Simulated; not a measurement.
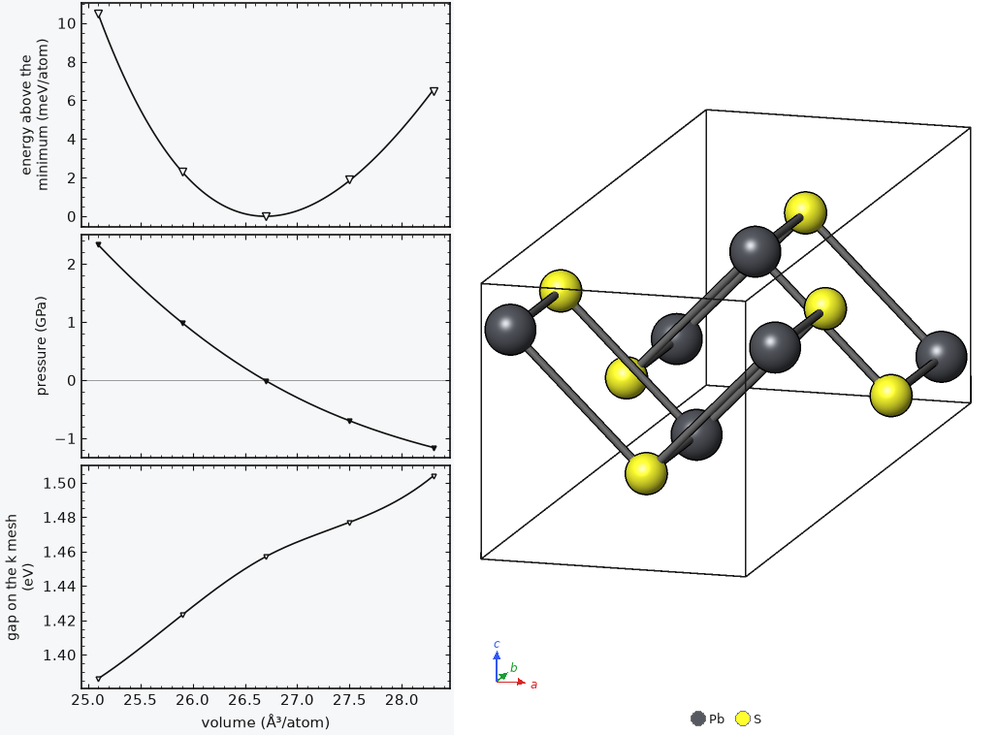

The figure shows the energy above the minimum, pressure and gap on the k mesh against volume for PbS, space group Cmcm (No. 63). The conventional cell is drawn beside the plot.

Cell as given: a = 6.354 Å, b = 6.354 Å, c = 4.272 Å, α = 90.00°, β = 90.00°, γ = 141.74°; 4 atoms.

How it was computed, with an electronic-structure code: third-order Birch-Murnaghan fit to density functional energies at scaled volumes of the given relaxed cell, shape and atoms relaxed at each volume (as far as symmetry leaves them free); energies count from the fitted minimum; plane waves with PAW datasets, Γ-centred k mesh. Level: r2SCAN, no spin polarisation.

| setting | value |
| --- | --- |
| wave cutoff | 500 eV |
| k mesh | 8×8×6 |
| occupations | Gaussian |
| smearing width | 0.02 eV |

Question: How stiff is the solid, and where is its volume at rest?

Answer: A third-order Birch–Murnaghan fit gives V0 = 26.70 Å³/atom, B0 = 27.6 GPa.

Question: What does the pressure do across the range?

Answer: It falls from 2.33 GPa at volume 25.097 Å³/atom to −1.16 GPa at 28.301 Å³/atom, and changes sign near 26.69 Å³/atom.

Question: How does the gap on the k mesh respond?

Answer: It stays open and runs from 1.386 eV at volume 25.097 Å³/atom to 1.504 eV at 28.301 Å³/atom.

Keep in mind: pressure derivative unusual.

Wall times with 4 atoms in the input, where recorded: r2SCAN cell relaxation, 2 min; r2SCAN fixed-volume relaxation (4 runs), 2 to 2.7 min each. They ran on one thread of Arm Neoverse V2. Launch command: `dft run input.yaml --threads 1 --pin off --max-ram 2560MiB --backend cpu --events-out ev --progress --plain --runs-dir out`. This isn't a like-for-like benchmark. The hosts were shared, and the program was a development build.
